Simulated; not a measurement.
## Run report: In16PSe15, single-point calculation (part 2 of 2)

In16PSe15 (defect cell, 32 atoms in the cell); DFT PBE, scalar-relativistic, plane waves, PAW, spin-polarised; cutoff 420 eV, 3×3×1 k-mesh, Gaussian smearing of 0.05 eV, collinear spins. The structure derives from a Materials Project entry.

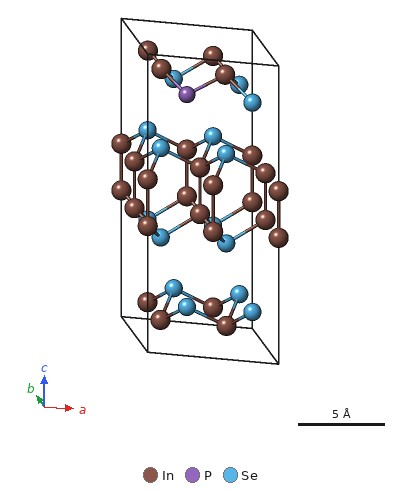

Figure 1. The structure as given in the input (ball-and-stick view of the cell of the calculation, seen slightly off an axis). An atom can appear more than once, as a periodic image.

## Output, continued
```
--- Forces (eV/Å), atoms counted from 1 ---
  atom   1  In    -0.00112463    -0.00151764    -0.00711672
  atom   2  In     0.00024202     0.00045079    -0.00219436
  atom   3  In     0.00096511    -0.00138274    -0.00728747
  atom   4  In     0.00016150     0.00234285    -0.00766914
  atom   5  In     0.00021700     0.00013374    -0.00291335
  atom   6  In    -0.00054201    -0.00038737    -0.00016660
  atom   7  In    -0.00015556     0.00058892    -0.00360076
  atom   8  In     0.00062194    -0.00070130    -0.00359922
  atom   9  In     0.00554147     0.00156446     0.00157483
  atom  10  In     0.00058712     0.00611242     0.00788999
  atom  11  In    -0.00631584    -0.00194899     0.00970345
  atom  12  In    -0.00094469    -0.00295404    -0.00587372
  atom  13  In    -0.00280113    -0.00048001     0.00772909
  atom  14  In    -0.00127131    -0.00517769     0.00264526
  atom  15  In     0.00615126     0.00055876     0.00713822
  atom  16  In     0.00182446     0.00067757    -0.00177295
  atom  17  P     -0.00182871     0.00155060    -0.00492481
  atom  18  Se     0.00412546     0.00039683    -0.00712221
  atom  19  Se     0.00142085    -0.00462288    -0.00678435
  atom  20  Se    -0.00550917     0.00182997    -0.00778375
  atom  21  Se     0.00086649     0.00327772    -0.00922924
  atom  22  Se     0.00642904     0.00283641    -0.00557384
  atom  23  Se    -0.00075100    -0.00548759    -0.00339783
  atom  24  Se    -0.00746335     0.00178685    -0.00408879
  atom  25  Se    -0.00200084     0.00005921     0.00855771
  atom  26  Se     0.00096946    -0.00307122     0.00823393
  atom  27  Se     0.00310995    -0.00045829     0.00813263
  atom  28  Se     0.00102174    -0.00084062     0.00925015
  atom  29  Se     0.00001775     0.00093006     0.00506746
  atom  30  Se    -0.00085693     0.00186056     0.00537831
  atom  31  Se    -0.00180671     0.00100654     0.00472251
  atom  32  Se    -0.00090070     0.00106601     0.00507574
  max |Σ_I F_I| component: 1.86e-7 eV/Å
--- Band table (eV; the first three rows and the last of 10) ---
  k-point 0 ↑: bands = ["-41.4620", "-41.4619", "-41.4618", "-41.4617", "-41.4614", "-41.4613", "-41.4577", "-41.4576", "-41.4576", "-41.4575", ... 63 levels left out ..., "-41.1236", "-41.1219", "-8.9121", "-8.9120", "-8.9108", "-8.8160", "-8.8160", "-8.8141", "-8.7983", "-8.7425", "-8.7414", "-8.7414", "-8.6444", "-8.6440", "-8.6278", "-8.6278", "-8.6244", "-8.6243", "-8.6236", "-8.6224", "-8.5670", "-8.5670", "-8.5653", "-8.5526", "-8.5526", "-8.5419", "-8.5419", "-8.5298", "-8.5242",
      "-8.5239", "-8.4852", "-8.4852", "-8.4836", "-8.4808", "-8.4808", "-8.4790", "-8.4503", "-8.4406", "-8.4405", "-8.4384", "-8.4194", "-8.4188", "-8.3860", "-8.3859", "-8.3834", "-8.3778", "-8.3777", "-8.3708", "-8.3569", "-8.3568", "-8.3486", "-8.3319", "-8.3316", "-8.3208", "-8.2976", "-8.2976", "-8.2678", "-8.2677", "-8.2627", "-8.2274", "-8.2249", "-8.2245", "-8.2217", "-8.2217", "-8.2143", "-8.2141", "-8.2108", "-8.1526", "-8.1526",
      "-8.1174", "-8.1169", "-8.0978", "-8.0651", "-8.0577", "-8.0415", "-8.0412", "-8.0154", "-8.0151", "-8.0052", "-7.9488", "-7.8937", "-7.8932", "-7.2895", "-7.1697", "-7.0324", "-6.7233", "-6.2141", "-6.2140", "-6.2103", "-6.1473", "-6.1472", "-6.1431", "-5.9945", "-5.9937", "-5.9926", "-5.8709", "-5.8700", "-3.4422", "-0.2884", "-0.2883", "-0.2864", "-0.1098", "-0.0276", "-0.0048", "-0.0043", "0.3378", "0.4592", "0.4594", "0.4601",
      "0.7407", "0.7652", "0.7660", "2.0382", "2.6578", "2.7267", "2.7270", "2.7320", "3.0144", "3.0149", "3.1113", "3.6098", "3.6100", "3.6361", "3.6865", "3.6896", "3.6897", "3.8534", "3.8556", "3.8556", "3.9136", "3.9137", "3.9460", "3.9708", "3.9717", "4.1141", "4.1848", "4.2568", "4.2573", "4.2906", "4.3096", "4.3098", "4.6348", "4.6355", "4.7079", "4.7116", "4.7117", "4.7806", "4.7806", "4.8970",
      "4.9510", "4.9518", "5.3531", "5.3535", "5.8919", "6.5581", "7.3980", "7.4386", "7.4388", "7.4576", "7.4603", "7.4608", "7.5025", "7.7587", "7.8181", "7.8184", "7.8800", "7.8808", "7.9987", "8.0980", "8.3556", "9.3747", "9.3754", "9.4144", "9.6907", "9.6915", "9.6935", "9.7490", "9.7510", "9.8957", "10.0830", "10.0975", "10.0987", "10.2321", "10.2322", "10.4121", "10.4182", "10.4183", "10.5030", "10.5033",
      "10.7757", "10.8896", "10.8910", "11.3788", "11.4759", "11.4760", "11.7162", "11.7196", "11.7198", "12.3097", "12.3273"]
  k-point 1 ↑: bands = ["-41.4620", "-41.4619", "-41.4618", "-41.4617", "-41.4614", "-41.4613", "-41.4577", "-41.4576", "-41.4576", "-41.4575", ... 63 levels left out ..., "-41.1236", "-41.1219", "-8.9009", "-8.9000", "-8.8661", "-8.8085", "-8.8072", "-8.8013", "-8.7648", "-8.7436", "-8.7425", "-8.7421", "-8.6986", "-8.6383", "-8.6347", "-8.6345", "-8.6338", "-8.6245", "-8.6226", "-8.6212", "-8.5890", "-8.5606", "-8.5554", "-8.5539", "-8.5480", "-8.5355", "-8.5312", "-8.5294", "-8.5168",
      "-8.5014", "-8.4980", "-8.4965", "-8.4961", "-8.4956", "-8.4956", "-8.4937", "-8.4598", "-8.4333", "-8.4296", "-8.4273", "-8.4235", "-8.4187", "-8.4141", "-8.4080", "-8.3926", "-8.3907", "-8.3841", "-8.3796", "-8.3691", "-8.3556", "-8.3459", "-8.3302", "-8.3222", "-8.2966", "-8.2953", "-8.2917", "-8.2911", "-8.2594", "-8.2562", "-8.2430", "-8.2423", "-8.2359", "-8.2309", "-8.2275", "-8.2254", "-8.2242", "-8.2027", "-8.1666", "-8.1502",
      "-8.1319", "-8.1218", "-8.1076", "-8.0556", "-8.0521", "-8.0364", "-8.0319", "-8.0175", "-8.0136", "-8.0077", "-7.9445", "-7.9080", "-7.8961", "-7.0377", "-6.9296", "-6.7876", "-6.5399", "-6.5081", "-6.4264", "-6.2746", "-6.2185", "-6.2160", "-6.1516", "-6.1491", "-6.0732", "-5.9981", "-5.9887", "-5.8729", "-3.5427", "-0.1445", "-0.1429", "-0.0110", "0.0147", "0.1286", "0.1423", "0.2845", "0.4937", "0.6727", "0.6737", "0.9702",
      "0.9837", "1.0526", "1.4124", "1.9647", "2.4146", "2.5336", "2.6506", "2.6538", "2.9021", "2.9133", "2.9810", "3.1183", "3.1236", "3.2042", "3.2090", "3.3159", "3.3902", "3.4830", "3.5126", "3.5301", "3.5637", "3.6788", "3.6958", "3.7295", "3.8769", "3.9073", "4.0121", "4.0552", "4.1350", "4.1879", "4.2466", "4.3301", "4.4000", "4.4207", "4.4857", "4.4951", "4.5135", "4.6634", "4.7861", "4.8424",
      "4.9019", "5.0954", "5.1173", "5.2856", "5.8123", "7.6138", "7.6368", "7.7284", "7.9569", "7.9609", "7.9855", "8.0004", "8.0792", "8.1146", "8.1666", "8.2327", "8.3853", "8.4731", "8.5092", "8.6792", "9.0014", "9.4653", "9.4796", "9.5829", "9.7054", "9.8891", "9.8967", "9.9813", "9.9874", "10.0478", "10.1221", "10.1340", "10.3497", "10.3819", "10.4331", "10.4877", "10.5092", "10.5224", "10.5366", "10.6194",
      "10.7218", "10.7943", "10.8200", "10.8784", "10.9996", "11.7849", "11.7954", "11.8997", "11.9808", "12.0175", "12.0889"]
  k-point 2 ↑: bands = ["-41.4619", "-41.4618", "-41.4618", "-41.4617", "-41.4614", "-41.4613", "-41.4576", "-41.4576", "-41.4576", "-41.4575", ... 63 levels left out ..., "-41.1236", "-41.1219", "-8.9009", "-8.9000", "-8.8661", "-8.8085", "-8.8072", "-8.8013", "-8.7648", "-8.7436", "-8.7425", "-8.7421", "-8.6986", "-8.6383", "-8.6345", "-8.6345", "-8.6338", "-8.6245", "-8.6226", "-8.6216", "-8.5889", "-8.5606", "-8.5554", "-8.5538", "-8.5480", "-8.5355", "-8.5312", "-8.5293", "-8.5171",
      "-8.5014", "-8.4980", "-8.4966", "-8.4958", "-8.4956", "-8.4955", "-8.4938", "-8.4597", "-8.4333", "-8.4296", "-8.4273", "-8.4233", "-8.4188", "-8.4141", "-8.4082", "-8.3926", "-8.3907", "-8.3841", "-8.3796", "-8.3690", "-8.3556", "-8.3459", "-8.3301", "-8.3225", "-8.2965", "-8.2954", "-8.2917", "-8.2912", "-8.2592", "-8.2562", "-8.2430", "-8.2421", "-8.2361", "-8.2307", "-8.2276", "-8.2255", "-8.2242", "-8.2029", "-8.1666", "-8.1502",
      "-8.1322", "-8.1215", "-8.1076", "-8.0555", "-8.0518", "-8.0367", "-8.0322", "-8.0173", "-8.0134", "-8.0077", "-7.9445", "-7.9083", "-7.8959", "-7.0377", "-6.9296", "-6.7876", "-6.5403", "-6.5081", "-6.4264", "-6.2746", "-6.2185", "-6.2160", "-6.1516", "-6.1491", "-6.0721", "-5.9975", "-5.9894", "-5.8737", "-3.5427", "-0.1446", "-0.1428", "-0.0110", "0.0147", "0.1287", "0.1420", "0.2852", "0.4933", "0.6727", "0.6737", "0.9701",
      "0.9835", "1.0526", "1.4126", "1.9647", "2.4145", "2.5337", "2.6506", "2.6538", "2.9022", "2.9131", "2.9814", "3.1184", "3.1236", "3.2041", "3.2092", "3.3159", "3.3900", "3.4832", "3.5125", "3.5304", "3.5636", "3.6788", "3.6958", "3.7296", "3.8765", "3.9073", "4.0120", "4.0552", "4.1350", "4.1879", "4.2465", "4.3299", "4.3996", "4.4206", "4.4856", "4.4951", "4.5135", "4.6632", "4.7866", "4.8424",
      "4.9021", "5.0957", "5.1175", "5.2856", "5.8122", "7.6137", "7.6370", "7.7283", "7.9568", "7.9609", "7.9855", "8.0006", "8.0794", "8.1135", "8.1681", "8.2324", "8.3841", "8.4736", "8.5093", "8.6792", "9.0015", "9.4653", "9.4796", "9.5829", "9.7053", "9.8896", "9.8971", "9.9806", "9.9869", "10.0488", "10.1222", "10.1342", "10.3496", "10.3815", "10.4331", "10.4877", "10.5090", "10.5224", "10.5366", "10.6189",
      "10.7220", "10.7938", "10.8187", "10.8789", "11.0007", "11.7847", "11.7957", "11.8997", "11.9808", "12.0177", "12.0886"]
  k-point 4 ↓: bands = ["-41.4615", "-41.4614", "-41.4614", "-41.4613", "-41.4609", "-41.4608", "-41.4573", "-41.4573", "-41.4573", "-41.4572", ... 63 levels left out ..., "-41.1189", "-41.1172", "-8.8992", "-8.8986", "-8.8646", "-8.8068", "-8.8058", "-8.7998", "-8.7635", "-8.7422", "-8.7412", "-8.7409", "-8.6976", "-8.6374", "-8.6338", "-8.6333", "-8.6270", "-8.6238", "-8.6220", "-8.6118", "-8.5790", "-8.5602", "-8.5549", "-8.5535", "-8.5477", "-8.5352", "-8.5291", "-8.5268", "-8.5132",
      "-8.5012", "-8.4977", "-8.4962", "-8.4954", "-8.4953", "-8.4937", "-8.4916", "-8.4512", "-8.4329", "-8.4292", "-8.4270", "-8.4136", "-8.4120", "-8.4056", "-8.3979", "-8.3922", "-8.3904", "-8.3837", "-8.3793", "-8.3621", "-8.3529", "-8.3400", "-8.3236", "-8.3147", "-8.2940", "-8.2930", "-8.2909", "-8.2849", "-8.2545", "-8.2505", "-8.2423", "-8.2373", "-8.2322", "-8.2268", "-8.2251", "-8.2236", "-8.2212", "-8.2010", "-8.1653", "-8.1497",
      "-8.1279", "-8.1186", "-8.1059", "-8.0547", "-8.0484", "-8.0331", "-8.0310", "-8.0161", "-8.0103", "-8.0056", "-7.9385", "-7.9008", "-7.8894", "-7.0297", "-6.9216", "-6.7478", "-6.5218", "-6.4991", "-6.4183", "-6.2337", "-6.2100", "-6.2082", "-6.1432", "-6.1416", "-6.0537", "-5.9598", "-5.9427", "-5.8548", "-3.3143", "-0.1412", "-0.1385", "-0.0057", "0.0231", "0.1424", "0.1760", "0.3232", "0.5654", "0.6744", "0.6763", "0.9852",
      "0.9999", "1.0562", "1.4373", "1.9747", "2.4555", "2.5482", "2.6579", "2.6616", "2.9294", "2.9385", "3.0312", "3.1230", "3.1293", "3.2143", "3.2210", "3.3384", "3.4075", "3.5134", "3.5357", "3.5650", "3.5962", "3.6955", "3.7140", "3.7537", "3.9097", "3.9116", "4.0566", "4.0597", "4.1671", "4.2142", "4.2897", "4.4088", "4.4354", "4.4595", "4.4979", "4.5188", "4.5309", "4.6910", "4.8329", "4.8597",
      "4.9702", "5.1433", "5.1913", "5.4227", "6.0254", "7.6233", "7.6467", "7.7346", "7.9640", "7.9677", "7.9909", "8.0051", "8.1006", "8.1409", "8.2100", "8.2629", "8.4303", "8.5098", "8.5971", "8.6847", "9.0329", "9.4775", "9.4913", "9.5887", "9.7088", "9.9264", "9.9277", "9.9905", "10.0210", "10.0743", "10.1252", "10.1398", "10.3613", "10.4189", "10.4371", "10.4936", "10.5140", "10.5277", "10.5393", "10.6541",
      "10.7476", "10.8176", "10.8487", "10.9076", "11.0606", "11.7913", "11.8071", "11.9073", "11.9823", "12.0310", "12.1213"]
--- Löwdin populations: 32 sites ---
  site symbol       q [e]    m [muB]
     0     In     12.7570     0.0026
     1     In     12.7577     0.0050
     2     In     12.7570     0.0026
     3     In     12.7570     0.0026
     4     In     12.7564     0.0026
     5     In     12.7559     0.0043
     6     In     12.7565     0.0026
     7     In     12.7565     0.0026
     8     In     12.7911     0.0071
     9     In     12.7911     0.0073
    10     In     12.7909     0.0073
    11     In     12.7486     0.0011
    12     In     12.7558     0.0398
    13     In     12.7558     0.0401
    14     In     12.7559     0.0402
    15     In     12.7589    -0.0028
    16      P      5.1977     0.3885
    17     Se     16.1907     0.0260
    18     Se     16.1903     0.0259
    19     Se     16.1905     0.0261
    20     Se     16.1825     0.0839
    21     Se     16.1901     0.0577
    22     Se     16.1905     0.0579
    23     Se     16.1903     0.0580
    24     Se     16.1721     0.0112
    25     Se     16.1721     0.0112
    26     Se     16.1721     0.0112
    27     Se     16.1732     0.0082
    28     Se     16.1787     0.0100
    29     Se     16.1787     0.0100
    30     Se     16.1787     0.0100
    31     Se     16.1782     0.0096
  spilling = 0.001924 (of n_electrons = 453.000000)
--- Bader charges: 32 sites ---
  site symbol  charge [e]  shift [e]    m [muB]
     0     In      0.6946     0.0016     0.0025
     1     In      0.6948     0.0016     0.0052
     2     In      0.6946     0.0016     0.0025
     3     In      0.6946     0.0016     0.0025
     4     In      0.6938     0.0016     0.0028
     5     In      0.6938     0.0016     0.0046
     6     In      0.6937     0.0016     0.0028
     7     In      0.6937     0.0016     0.0028
     8     In      0.6828     0.0020     0.0226
     9     In      0.6831     0.0021     0.0228
    10     In      0.6834     0.0021     0.0227
    11     In      0.7098     0.0017     0.0030
    12     In      0.6776     0.0015     0.0437
    13     In      0.6776     0.0015     0.0440
    14     In      0.6772     0.0015     0.0441
    15     In      0.6909     0.0016     0.0020
    16      P     -0.6883     0.0028     0.3457
    17     Se     -0.7003     0.0017     0.0239
    18     Se     -0.6999     0.0017     0.0238
    19     Se     -0.7000     0.0017     0.0240
    20     Se     -0.6924     0.0015     0.0758
    21     Se     -0.6938     0.0016     0.0561
    22     Se     -0.6943     0.0016     0.0562
    23     Se     -0.6941     0.0016     0.0563
    24     Se     -0.6821     0.0016     0.0130
    25     Se     -0.6822     0.0016     0.0130
    26     Se     -0.6822     0.0016     0.0129
    27     Se     -0.6825     0.0016     0.0083
    28     Se     -0.6859     0.0016     0.0106
    29     Se     -0.6859     0.0016     0.0106
    30     Se     -0.6860     0.0016     0.0106
    31     Se     -0.6860     0.0016     0.0101
  estimated error of the sums over rays = 3.3e-4 e
```

## Summary

```json
{"quantity": "outcome", "value": "converged"}
{"quantity": "electrons treated", "value": "453"}
{"quantity": "free energy", "value": "−172372.3178 eV"}
{"quantity": "Fermi energy", "value": "5.941 eV"}
{"quantity": "gap on the k-point mesh", "value": "0.12 eV"}
{"quantity": "net moment of the cell", "value": "0.98 μB"}
{"quantity": "integrated absolute moment", "value": "1.08 μB"}
{"quantity": "largest force (length of the vector)", "value": "0.012 eV/Å"}
{"quantity": "hardware", "value": "4 threads of Arm Neoverse V2, 24 GiB of memory available, shared host"}
{"quantity": "wall time", "value": "5.2 min (CPU time 20 min)"}
{"quantity": "peak memory", "value": "5.8 GiB"}
```
